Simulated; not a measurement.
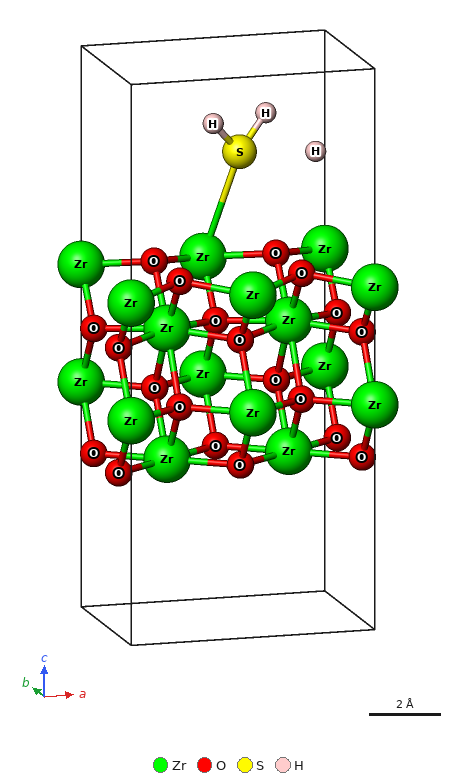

Figure 1. The structure as given in the input (ball-and-stick view of the cell of the calculation, with the vacuum cut short, seen slightly off an axis).

# Geometry relaxation, with input and output: Zr8H2SO16 (part 1 of 6)

System: Zr8H2SO16 (slab, 27 atoms in the cell).
Method: DFT PBE+D3(BJ), scalar-relativistic, plane waves, PAW, no spin polarisation.

The structure derives from an entry of the Crystallography Open Database. The input holds or restrains some coordinates. It belongs to a series of runs on one base structure; here: 1 H2S a cell, donor, over a bridge O-Zr site.

Log:
```
Engine: dft, aarch64-unknown-linux-gnu
Pseudopotentials: kind: paw
Pseudopotential: Zr, paw, valence charge 12, recommended cutoff 420 eV (normal), Zr.paw
Pseudopotential: O, paw, valence charge 6, recommended cutoff 420 eV (normal), O.paw
Pseudopotential: S, paw, valence charge 6, recommended cutoff 420 eV (normal), S.paw
Pseudopotential: H, paw, valence charge 1, recommended cutoff 420 eV (normal), H.paw
Functional definition: PBE
  parameter kappa = 0.804
  parameter beta = 0.06672455060314922
  exchange = pbe_x(kappa = kappa, mu = beta*pi^2/3)
  correlation = pbe_c(beta = beta)
Crystal: 27 atoms, lattice volume = 892.158 Å³
Basis set: ecut = 420 eV, 17461 PW (Γ), exchange–correlation on 100×72×360 points (8 copies of the dense FFT grid, shifted against one another)
Bands: 127, of which v1, the nominal top of the filled ones, is band 100 counted from 1 (99 counted from 0)
Symmetry: 1 space group operations
Space group: P1 (ITA 1), of the structure as read, at distance tolerance 9.6e-5 Å
k-points: 4 of 6 (time reversal used)
Non-local potential: Zr, projectors of the file, l = 0: 3, l = 1: 2, l = 2: 2, l = 3: 2
Non-local potential: O, projectors of the file, l = 0: 2, l = 1: 2, l = 2: 1
Non-local potential: S, projectors of the file, l = 0: 2, l = 1: 2, l = 2: 2
Non-local potential: H, projectors of the file, l = 0: 2, l = 1: 1
PAW form: soft (Blöchl's): semilocal exchange-correlation on the pseudo side does not see the compensation charge
PAW one-centre angular grid: Zr, 590 points (default); XC on 64 Gauss nodes
PAW one-centre angular grid: O, 110 points (default); XC on 64 Gauss nodes
PAW one-centre angular grid: S, 110 points (default); XC on 64 Gauss nodes
PAW one-centre angular grid: H, 110 points (default); XC on 64 Gauss nodes
Initial density: superposition of atomic densities (neutral atoms: chi_scale 0, normalization atom), corrected by the library's trained network
Initial wavefunctions: pseudopotential atomic-orbital guess
Functional: x = pbe(κ = 0.804, μ = 0.2195149727645171), c = pbe(β = 0.06672455060314922)
SCF iter   1: F=—  HF=-43522.077931 eV  |F-HF|=—  |Δ(HF+E_count)|=         —  Δρ=3.91e-3  dr2=1.92e-1  ethr=1.77e-3  p=-0.165 e·Å  D=-3.35e-2 V/Å  ΔV_dip=0.82 eV  dr2_dipole=5.30e-2  V_vac-E_F(+/−)=3.43/2.61 eV  ⟨swp⟩=7.2  Hψ=2051  notcnv=0  defer=2
efield: sawtooth ramp at fractional position 0.9996 (placed from the atoms, in the widest stretch of the axis that holds none; the zero of the levels goes with the place), width 0.0400; the density the first Hamiltonian is built on has a dipole p = -0.165 e·Å; the dipole correction subtracts the counter field D = -3.35e-2 V/Å, which shifts the + side's vacuum level by +0.82 eV against the − side's; the planar-averaged density in the ramp window peaks in size at 1.6e-5 e/Å³
preconditioner: auto → Resta (q_TF=auto, 2.126 Å⁻¹)  ε∞=3.0  [insulator: Δε(μ)=1.875 eV  Ē_g=10.282 eV  σ=0.050 eV  W_gap=1.00  n_scr=134 (ndim 8)  ℏωp=14.5 eV  f_vac=0.608  D(μ)=0.00/eV (n_scr^D=0)  ε∞_Penn≈3.0  vacuum switching on, ρ_ref=7.7e-3 e/Å³]
SCF iter   2: F=—  HF=-43522.049583 eV  |F-HF|=—  |Δ(HF+E_count)|=   2.83e-2  Δρ=2.66e-3  dr2=5.20e-2  ethr=9.61e-5  p=0.015 e·Å  D=3.00e-3 V/Å  ΔV_dip=-0.07 eV  dr2_dipole=1.59e-3  V_vac-E_F(+/−)=2.52/2.59 eV  ⟨swp⟩=3.0  Hψ=847  notcnv=0  defer=90
SCF iter   3: F=—  HF=-43522.042000 eV  |F-HF|=—  |Δ(HF+E_count)|=   7.58e-3  Δρ=1.00e-3  dr2=1.08e-2  ethr=2.60e-5  p=0.050 e·Å  D=1.02e-2 V/Å  ΔV_dip=-0.25 eV  dr2_dipole=8.90e-4  V_vac-E_F(+/−)=2.42/2.67 eV  ⟨swp⟩=2.0  Hψ=790  notcnv=0  defer=90
SCF iter   4: F=—  HF=-43522.040771 eV  |F-HF|=—  |Δ(HF+E_count)|=   1.23e-3  Δρ=4.19e-4  dr2=1.94e-3  ethr=5.41e-6  p=0.081 e·Å  D=1.63e-2 V/Å  ΔV_dip=-0.40 eV  dr2_dipole=6.03e-4  V_vac-E_F(+/−)=2.29/2.69 eV  ⟨swp⟩=2.0  Hψ=673  notcnv=0  defer=90
SCF iter   5: F=—  HF=-43522.040798 eV  |F-HF|=—  |Δ(HF+E_count)|=   2.72e-5  Δρ=1.52e-4  dr2=2.32e-4  ethr=9.69e-7  p=0.110 e·Å  D=2.22e-2 V/Å  ΔV_dip=-0.54 eV  dr2_dipole=1.27e-5  V_vac-E_F(+/−)=2.19/2.73 eV  ⟨swp⟩=2.0  Hψ=736  notcnv=0  defer=90
SCF iter   6: F=—  HF=-43522.040829 eV  |F-HF|=—  |Δ(HF+E_count)|=   3.12e-5  Δρ=7.68e-5  dr2=5.31e-5  ethr=1.16e-7  p=0.116 e·Å  D=2.36e-2 V/Å  ΔV_dip=-0.57 eV  dr2_dipole=1.60e-7  V_vac-E_F(+/−)=2.16/2.74 eV  ⟨swp⟩=2.2  Hψ=802  notcnv=0  defer=89
SCF iter   7: F=-43522.040833 eV  HF=-43522.040832 eV  |F-HF|=9.43e-7  |Δ(HF+E_count)|=   3.30e-6  Δρ=2.16e-5  dr2=4.29e-6  ethr=2.00e-8  p=0.117 e·Å  D=2.37e-2 V/Å  ΔV_dip=-0.58 eV  dr2_dipole=2.61e-7  V_vac-E_F(+/−)=2.16/2.74 eV  ⟨swp⟩=28.8  Hψ=5902  notcnv=0
SCF 1 converged in 7 iterations: F = -43522.040833 eV  dr2 = 4.29e-6
  greatest PAW one-centre occupation: 0.995 electrons in one spin orbital (limit 2), on the Zr atom at site 18 (counted from 0), in its partial waves of l = 0
relax step   1: F+E_penalty+E_count = -43522.04083341 eV  Δ(F+E_penalty+E_count) = +0.000e0 eV  max|allowed force component| = 1.681e0 eV/Å  Δτ_max = 0.0000 Å  (7 SCF iters, dr2 threshold 4.00e-5 eV, accepted)
Initial density: handed on by an earlier stage of this run
Initial wavefunctions: those handed on with the density
iter 1 solved again at ethr=9.74e-5 eV; its pass at ethr=3.10e-3 eV (dr2=1.95e-1 eV) is discarded
SCF iter   1: F=—  HF=-43522.202555 eV  |F-HF|=—  |Δ(HF+E_count)|=         —  Δρ=6.35e-3  dr2=2.02e-1  ethr=9.74e-5  p=0.117 e·Å  D=2.37e-2 V/Å  ΔV_dip=-0.58 eV  dr2_dipole=4.04e-5  V_vac-E_F(+/−)=2.13/2.70 eV  ⟨swp⟩=2.0  Hψ=1761  notcnv=0  defer=79
efield: sawtooth ramp at fractional position 0.9996 (handed on by an earlier solve), width 0.0400; the density the first Hamiltonian is built on has a dipole p = 0.117 e·Å; the dipole correction subtracts the counter field D = 2.37e-2 V/Å, which shifts the + side's vacuum level by -0.58 eV against the − side's; the planar-averaged density in the ramp window peaks in size at 4.8e-6 e/Å³
preconditioner: auto → Resta (q_TF=auto, 2.126 Å⁻¹)  ε∞=3.0  [insulator: Δε(μ)=1.715 eV  Ē_g=10.223 eV  σ=0.050 eV  W_gap=1.00  n_scr=134 (ndim 8)  ℏωp=14.5 eV  f_vac=0.606  D(μ)=0.00/eV (n_scr^D=0)  ε∞_Penn≈3.0  vacuum switching on, ρ_ref=7.6e-3 e/Å³]
SCF iter   2: F=—  HF=-43522.172027 eV  |F-HF|=—  |Δ(HF+E_count)|=   3.05e-2  Δρ=2.99e-3  dr2=3.92e-2  ethr=9.74e-5  p=0.121 e·Å  D=2.45e-2 V/Å  ΔV_dip=-0.60 eV  dr2_dipole=1.16e-5  V_vac-E_F(+/−)=2.12/2.71 eV  ⟨swp⟩=3.0  Hψ=652  notcnv=0  defer=79
SCF iter   3: F=—  HF=-43522.169542 eV  |F-HF|=—  |Δ(HF+E_count)|=   2.49e-3  Δρ=6.22e-4  dr2=2.96e-3  ethr=1.96e-5  p=0.132 e·Å  D=2.68e-2 V/Å  ΔV_dip=-0.65 eV  dr2_dipole=2.78e-5  V_vac-E_F(+/−)=2.08/2.73 eV  ⟨swp⟩=2.5  Hψ=732  notcnv=0  defer=81
SCF iter   4: F=—  HF=-43522.169750 eV  |F-HF|=—  |Δ(HF+E_count)|=   2.08e-4  Δρ=4.19e-4  dr2=1.66e-3  ethr=1.48e-6  p=0.138 e·Å  D=2.79e-2 V/Å  ΔV_dip=-0.68 eV  dr2_dipole=2.40e-5  V_vac-E_F(+/−)=2.06/2.74 eV  ⟨swp⟩=2.0  Hψ=683  notcnv=0  defer=81
SCF iter   5: F=—  HF=-43522.169480 eV  |F-HF|=—  |Δ(HF+E_count)|=   2.70e-4  Δρ=7.17e-5  dr2=4.54e-5  ethr=8.28e-7  p=0.136 e·Å  D=2.76e-2 V/Å  ΔV_dip=-0.67 eV  dr2_dipole=4.04e-8  V_vac-E_F(+/−)=2.07/2.74 eV  ⟨swp⟩=2.0  Hψ=749  notcnv=0  defer=83
SCF iter   6: F=-43522.169487 eV  HF=-43522.169505 eV  |F-HF|=1.80e-5  |Δ(HF+E_count)|=   2.52e-5  Δρ=5.49e-5  dr2=2.55e-5  ethr=2.27e-8  p=0.137 e·Å  D=2.77e-2 V/Å  ΔV_dip=-0.68 eV  dr2_dipole=2.15e-7  V_vac-E_F(+/−)=2.07/2.74 eV  ⟨swp⟩=25.8  Hψ=5922  notcnv=0
SCF 2 converged in 6 iterations: F = -43522.169487 eV  dr2 = 2.55e-5
relax step   2: F+E_penalty+E_count = -43522.16948689 eV  Δ(F+E_penalty+E_count) = -1.287e-1 eV  max|allowed force component| = 8.565e-1 eV/Å  Δτ_max = 0.1931 Å  (6 SCF iters, dr2 threshold 1.00e-4 eV, accepted)
[... from here on the SCF iterations and repeated set-up lines of each step are left out, up to the last step ...]
SCF 3 converged in 6 iterations: F = -43522.253105 eV  dr2 = 9.44e-6
relax step   3: F+E_penalty+E_count = -43522.25310457 eV  Δ(F+E_penalty+E_count) = -8.362e-2 eV  max|allowed force component| = 5.766e-1 eV/Å  Δτ_max = 0.1947 Å  (6 SCF iters, dr2 threshold 4.58e-5 eV, accepted)
SCF 4 converged in 6 iterations: F = -43522.322934 eV  dr2 = 5.63e-6
relax step   4: F+E_penalty+E_count = -43522.32293402 eV  Δ(F+E_penalty+E_count) = -6.983e-2 eV  max|allowed force component| = 3.531e-1 eV/Å  Δτ_max = 0.2000 Å  (6 SCF iters, dr2 threshold 8.63e-5 eV, accepted)
SCF 5 converged in 6 iterations: F = -43522.386710 eV  dr2 = 9.14e-6
relax step   5: F+E_penalty+E_count = -43522.38670988 eV  Δ(F+E_penalty+E_count) = -6.378e-2 eV  max|allowed force component| = 3.182e-1 eV/Å  Δτ_max = 0.1913 Å  (6 SCF iters, dr2 threshold 4.68e-5 eV, accepted)
SCF 6 converged in 6 iterations: F = -43522.448626 eV  dr2 = 1.08e-5
relax step   6: F+E_penalty+E_count = -43522.44862614 eV  Δ(F+E_penalty+E_count) = -6.192e-2 eV  max|allowed force component| = 2.449e-1 eV/Å  Δτ_max = 0.1949 Å  (6 SCF iters, dr2 threshold 3.80e-5 eV, accepted)
SCF 7 converged in 6 iterations: F = -43522.499635 eV  dr2 = 9.85e-6
relax step   7: F+E_penalty+E_count = -43522.49963459 eV  Δ(F+E_penalty+E_count) = -5.101e-2 eV  max|allowed force component| = 2.108e-1 eV/Å  Δτ_max = 0.1950 Å  (6 SCF iters, dr2 threshold 3.55e-5 eV, accepted)
SCF 8 converged in 5 iterations: F = -43522.532201 eV  dr2 = 2.33e-5
relax step   8: F+E_penalty+E_count = -43522.53220116 eV  Δ(F+E_penalty+E_count) = -3.257e-2 eV  max|allowed force component| = 2.375e-1 eV/Å  Δτ_max = 0.1950 Å  (5 SCF iters, dr2 threshold 2.63e-5 eV, accepted)
SCF 9 converged in 5 iterations: F = -43522.543136 eV  dr2 = 1.16e-5
relax step   9: F+E_penalty+E_count = -43522.54313613 eV  Δ(F+E_penalty+E_count) = -1.093e-2 eV  max|allowed force component| = 2.876e-1 eV/Å  Δτ_max = 0.1952 Å  (5 SCF iters, dr2 threshold 4.18e-5 eV, accepted)
SCF 10 converged in 6 iterations: F = -43522.555220 eV  dr2 = 7.29e-6
relax step  10: F+E_penalty+E_count = -43522.55521960 eV  Δ(F+E_penalty+E_count) = -1.208e-2 eV  max|allowed force component| = 2.795e-1 eV/Å  Δτ_max = 0.1950 Å  (6 SCF iters, dr2 threshold 8.27e-5 eV, accepted)
SCF 11 converged in 6 iterations: F = -43522.564019 eV  dr2 = 1.94e-5
relax step  11: F+E_penalty+E_count = -43522.56401925 eV  Δ(F+E_penalty+E_count) = -8.800e-3 eV  max|allowed force component| = 1.315e-1 eV/Å  Δτ_max = 0.1844 Å  (6 SCF iters, dr2 threshold 7.38e-5 eV, accepted)
SCF 12 converged in 8 iterations: F = -43522.570560 eV  dr2 = 6.38e-8
relax step  12: F+E_penalty+E_count = -43522.57056000 eV  Δ(F+E_penalty+E_count) = -6.541e-3 eV  max|allowed force component| = 1.076e-1 eV/Å  Δτ_max = 0.1952 Å  (8 SCF iters, dr2 threshold 3.83e-6 eV, accepted)
SCF 13 converged in 7 iterations: F = -43522.574301 eV  dr2 = 3.89e-7
relax step  13: F+E_penalty+E_count = -43522.57430140 eV  Δ(F+E_penalty+E_count) = -3.741e-3 eV  max|allowed force component| = 2.428e-1 eV/Å  Δτ_max = 0.1796 Å  (7 SCF iters, dr2 threshold 2.56e-6 eV, accepted)
SCF 14 converged in 5 iterations: F = -43522.578862 eV  dr2 = 2.66e-5
relax step  14: F+E_penalty+E_count = -43522.57886210 eV  Δ(F+E_penalty+E_count) = -4.561e-3 eV  max|allowed force component| = 2.350e-1 eV/Å  Δτ_max = 0.1116 Å  (5 SCF iters, dr2 threshold 3.94e-5 eV, accepted)
SCF 15 converged in 6 iterations: F = -43522.587308 eV  dr2 = 7.96e-6
relax step  15: F+E_penalty+E_count = -43522.58730848 eV  Δ(F+E_penalty+E_count) = -8.446e-3 eV  max|allowed force component| = 2.765e-1 eV/Å  Δτ_max = 0.1950 Å  (6 SCF iters, dr2 threshold 5.17e-5 eV, accepted)
SCF 16 converged in 5 iterations: F = -43522.596301 eV  dr2 = 4.32e-5
relax step  16: F+E_penalty+E_count = -43522.59630130 eV  Δ(F+E_penalty+E_count) = -8.993e-3 eV  max|allowed force component| = 2.269e-1 eV/Å  Δτ_max = 0.1951 Å  (5 SCF iters, dr2 threshold 7.16e-5 eV, accepted)
SCF 17 converged in 6 iterations: F = -43522.605958 eV  dr2 = 1.87e-5
relax step  17: F+E_penalty+E_count = -43522.60595826 eV  Δ(F+E_penalty+E_count) = -9.657e-3 eV  max|allowed force component| = 4.410e-1 eV/Å  Δτ_max = 0.1945 Å  (6 SCF iters, dr2 threshold 3.46e-5 eV, accepted)
SCF 18 converged in 6 iterations: F = -43522.621018 eV  dr2 = 1.70e-5
relax step  18: F+E_penalty+E_count = -43522.62101832 eV  Δ(F+E_penalty+E_count) = -1.506e-2 eV  max|allowed force component| = 4.723e-1 eV/Å  Δτ_max = 0.1944 Å  (6 SCF iters, dr2 threshold 1.00e-4 eV, accepted)
SCF 19 converged in 6 iterations: F = -43522.641541 eV  dr2 = 2.06e-5
relax step  19: F+E_penalty+E_count = -43522.64154101 eV  Δ(F+E_penalty+E_count) = -2.052e-2 eV  max|allowed force component| = 3.496e-1 eV/Å  Δτ_max = 0.1963 Å  (6 SCF iters, dr2 threshold 1.00e-4 eV, accepted)
SCF 20 converged in 6 iterations: F = -43522.664799 eV  dr2 = 2.35e-5
relax step  20: F+E_penalty+E_count = -43522.66479934 eV  Δ(F+E_penalty+E_count) = -2.326e-2 eV  max|allowed force component| = 2.825e-1 eV/Å  Δτ_max = 0.1924 Å  (6 SCF iters, dr2 threshold 6.69e-5 eV, accepted)
SCF 21 converged in 6 iterations: F = -43522.691252 eV  dr2 = 2.06e-5
relax step  21: F+E_penalty+E_count = -43522.69125236 eV  Δ(F+E_penalty+E_count) = -2.645e-2 eV  max|allowed force component| = 3.220e-1 eV/Å  Δτ_max = 0.1932 Å  (6 SCF iters, dr2 threshold 4.37e-5 eV, accepted)
SCF 22 converged in 6 iterations: F = -43522.716390 eV  dr2 = 2.52e-5
relax step  22: F+E_penalty+E_count = -43522.71639030 eV  Δ(F+E_penalty+E_count) = -2.514e-2 eV  max|allowed force component| = 3.560e-1 eV/Å  Δτ_max = 0.1959 Å  (6 SCF iters, dr2 threshold 6.77e-5 eV, accepted)
SCF 23 converged in 6 iterations: F = -43522.738237 eV  dr2 = 2.01e-5
relax step  23: F+E_penalty+E_count = -43522.73823702 eV  Δ(F+E_penalty+E_count) = -2.185e-2 eV  max|allowed force component| = 2.697e-1 eV/Å  Δτ_max = 0.1922 Å  (6 SCF iters, dr2 threshold 1.00e-4 eV, accepted)
SCF 24 converged in 6 iterations: F = -43522.749222 eV  dr2 = 1.99e-5
relax step  24: F+E_penalty+E_count = -43522.74922163 eV  Δ(F+E_penalty+E_count) = -1.098e-2 eV  max|allowed force component| = 3.060e-1 eV/Å  Δτ_max = 0.1921 Å  (6 SCF iters, dr2 threshold 4.17e-5 eV, accepted)
SCF 25 converged in 6 iterations: F = -43522.767683 eV  dr2 = 1.73e-5
relax step  25: F+E_penalty+E_count = -43522.76768304 eV  Δ(F+E_penalty+E_count) = -1.846e-2 eV  max|allowed force component| = 2.997e-1 eV/Å  Δτ_max = 0.1617 Å  (6 SCF iters, dr2 threshold 5.37e-5 eV, accepted)
SCF 26 converged in 5 iterations: F = -43522.785429 eV  dr2 = 3.99e-5
relax step  26: F+E_penalty+E_count = -43522.78542865 eV  Δ(F+E_penalty+E_count) = -1.775e-2 eV  max|allowed force component| = 1.895e-1 eV/Å  Δτ_max = 0.1522 Å  (5 SCF iters, dr2 threshold 8.62e-5 eV, accepted)
SCF 27 converged in 7 iterations: F = -43522.826862 eV  dr2 = 2.14e-6
relax step  27: F+E_penalty+E_count = -43522.82686161 eV  Δ(F+E_penalty+E_count) = -4.143e-2 eV  max|allowed force component| = 3.431e-1 eV/Å  Δτ_max = 0.1960 Å  (7 SCF iters, dr2 threshold 1.44e-5 eV, accepted)
SCF 28 converged in 6 iterations: F = -43522.937495 eV  dr2 = 1.91e-5
relax step  28: F+E_penalty+E_count = -43522.93749475 eV  Δ(F+E_penalty+E_count) = -1.106e-1 eV  max|allowed force component| = 6.864e-1 eV/Å  Δτ_max = 0.1941 Å  (6 SCF iters, dr2 threshold 4.71e-5 eV, accepted)
SCF 29 converged in 6 iterations: F = -43523.159666 eV  dr2 = 2.13e-5
relax step  29: F+E_penalty+E_count = -43523.15966560 eV  Δ(F+E_penalty+E_count) = -2.222e-1 eV  max|allowed force component| = 5.936e-1 eV/Å  Δτ_max = 0.1949 Å  (6 SCF iters, dr2 threshold 1.00e-4 eV, accepted)
SCF 30 converged in 6 iterations: F = -43523.243966 eV  dr2 = 3.66e-5
relax step  30: F+E_penalty+E_count = -43523.24396574 eV  Δ(F+E_penalty+E_count) = -8.430e-2 eV  max|allowed force component| = 2.340e0 eV/Å  Δτ_max = 0.1967 Å  (6 SCF iters, dr2 threshold 1.00e-4 eV, accepted)
SCF 31 converged in 6 iterations: F = -43523.411770 eV  dr2 = 1.69e-5
relax step  31: F+E_penalty+E_count = -43523.41176957 eV  Δ(F+E_penalty+E_count) = -1.678e-1 eV  max|allowed force component| = 1.392e0 eV/Å  Δτ_max = 0.1962 Å  (6 SCF iters, dr2 threshold 1.00e-4 eV, accepted)
SCF 32 converged in 6 iterations: F = -43523.492142 eV  dr2 = 2.16e-5
relax step  32: F+E_penalty+E_count = -43523.49214221 eV  Δ(F+E_penalty+E_count) = -8.037e-2 eV  max|allowed force component| = 6.722e-1 eV/Å  Δτ_max = 0.2000 Å  (6 SCF iters, dr2 threshold 1.00e-4 eV, accepted)
SCF 33 converged in 5 iterations: F = -43523.527213 eV  dr2 = 4.87e-5
relax step  33: F+E_penalty+E_count = -43523.52721274 eV  Δ(F+E_penalty+E_count) = -3.507e-2 eV  max|allowed force component| = 4.741e-1 eV/Å  Δτ_max = 0.1949 Å  (5 SCF iters, dr2 threshold 1.00e-4 eV, accepted)
SCF 34 converged in 5 iterations: F = -43523.546038 eV  dr2 = 3.20e-5
relax step  34: F+E_penalty+E_count = -43523.54603767 eV  Δ(F+E_penalty+E_count) = -1.882e-2 eV  max|allowed force component| = 3.843e-1 eV/Å  Δτ_max = 0.1965 Å  (5 SCF iters, dr2 threshold 5.24e-5 eV, accepted)
SCF 35 converged in 5 iterations: F = -43523.557315 eV  dr2 = 1.32e-5
relax step  35: F+E_penalty+E_count = -43523.55731482 eV  Δ(F+E_penalty+E_count) = -1.128e-2 eV  max|allowed force component| = 1.045e-1 eV/Å  Δτ_max = 0.1110 Å  (5 SCF iters, dr2 threshold 7.35e-5 eV, accepted)
SCF 36 converged in 8 iterations: F = -43523.561609 eV  dr2 = 6.08e-8
relax step  36: F+E_penalty+E_count = -43523.56160939 eV  Δ(F+E_penalty+E_count) = -4.295e-3 eV  max|allowed force component| = 5.540e-2 eV/Å  Δτ_max = 0.1312 Å  (8 SCF iters, accepted)
SCF 37 converged in 8 iterations: F = -43523.562903 eV  dr2 = 2.91e-8
relax step  37: F+E_penalty+E_count = -43523.56290309 eV  Δ(F+E_penalty+E_count) = -1.294e-3 eV  max|allowed force component| = 4.534e-2 eV/Å  Δτ_max = 0.0795 Å  (8 SCF iters, accepted)
SCF iter   1: F=—  HF=-43523.563947 eV  |F-HF|=—  |Δ(HF+E_count)|=         —  Δρ=4.22e-4  dr2=1.09e-3  ethr=4.97e-6  p=-0.515 e·Å  D=-1.04e-1 V/Å  ΔV_dip=2.54 eV  dr2_dipole=9.76e-6  V_vac-E_F(+/−)=5.25/2.70 eV  ⟨swp⟩=3.0  Hψ=1093  notcnv=0  defer=37
efield: sawtooth ramp at fractional position 0.9996 (handed on by an earlier solve), width 0.0400; the density the first Hamiltonian is built on has a dipole p = -0.515 e·Å; the dipole correction subtracts the counter field D = -1.04e-1 V/Å, which shifts the + side's vacuum level by +2.54 eV against the − side's; the planar-averaged density in the ramp window peaks in size at 5.3e-6 e/Å³
preconditioner: auto → Resta (q_TF=auto, 2.126 Å⁻¹)  ε∞=2.9  [insulator: Δε(μ)=1.732 eV  Ē_g=10.437 eV  σ=0.050 eV  W_gap=1.00  n_scr=134 (ndim 8)  ℏωp=14.5 eV  f_vac=0.614  D(μ)=0.00/eV (n_scr^D=0)  ε∞_Penn≈2.9  vacuum switching on, ρ_ref=7.9e-3 e/Å³]
SCF iter   2: F=—  HF=-43523.563769 eV  |F-HF|=—  |Δ(HF+E_count)|=   1.78e-4  Δρ=2.11e-4  dr2=2.27e-4  ethr=5.43e-7  p=-0.517 e·Å  D=-1.05e-1 V/Å  ΔV_dip=2.55 eV  dr2_dipole=2.35e-7  V_vac-E_F(+/−)=5.26/2.70 eV  ⟨swp⟩=2.0  Hψ=792  notcnv=0  defer=37
SCF iter   3: F=—  HF=-43523.563759 eV  |F-HF|=—  |Δ(HF+E_count)|=   9.92e-6  Δρ=7.39e-5  dr2=5.53e-5  ethr=1.14e-7  p=-0.516 e·Å  D=-1.05e-1 V/Å  ΔV_dip=2.55 eV  dr2_dipole=3.45e-6  V_vac-E_F(+/−)=5.25/2.70 eV  ⟨swp⟩=2.0  Hψ=659  notcnv=0  defer=37
SCF iter   4: F=—  HF=-43523.563320 eV  |F-HF|=—  |Δ(HF+E_count)|=   4.39e-4  Δρ=2.80e-5  dr2=6.29e-6  ethr=2.77e-8  p=-0.516 e·Å  D=-1.05e-1 V/Å  ΔV_dip=2.55 eV  dr2_dipole=3.59e-8  V_vac-E_F(+/−)=5.26/2.70 eV  ⟨swp⟩=2.0  Hψ=679  notcnv=0  defer=37
SCF iter   5: F=—  HF=-43523.563319 eV  |F-HF|=—  |Δ(HF+E_count)|=   4.63e-7  Δρ=7.47e-6  dr2=4.32e-7  ethr=3.15e-9  p=-0.516 e·Å  D=-1.05e-1 V/Å  ΔV_dip=2.55 eV  dr2_dipole=3.93e-10  V_vac-E_F(+/−)=5.26/2.70 eV  ⟨swp⟩=2.8  Hψ=699  notcnv=0  defer=37
SCF iter   6: F=-43523.563320 eV  HF=-43523.563320 eV  |F-HF|=1.65e-8  |Δ(HF+E_count)|=   1.88e-7  Δρ=3.24e-6  dr2=9.20e-8  ethr=5.00e-11  p=-0.516 e·Å  D=-1.05e-1 V/Å  ΔV_dip=2.55 eV  dr2_dipole=1.12e-9  V_vac-E_F(+/−)=5.26/2.70 eV  ⟨swp⟩=17.2  Hψ=4300  notcnv=0
SCF 38 converged in 6 iterations: F = -43523.563320 eV  dr2 = 9.20e-8
relax step  38: F+E_penalty+E_count = -43523.56331950 eV  Δ(F+E_penalty+E_count) = -4.164e-4 eV  max|allowed force component| = 2.613e-2 eV/Å  Δτ_max = 0.0177 Å  (6 SCF iters, accepted)
```

Timing: the PBE+D3(BJ) relaxation behind this (27 atoms in its input) took 14 min of wall time on 4 threads of Arm Neoverse V1, with a peak memory of 2 GiB. Command: `dft run input.yaml --threads 4 --pin off --max-ram 10240MiB --backend cpu --events-out ev --progress --plain --runs-dir out`. The host was shared with other jobs. The program was a development build.
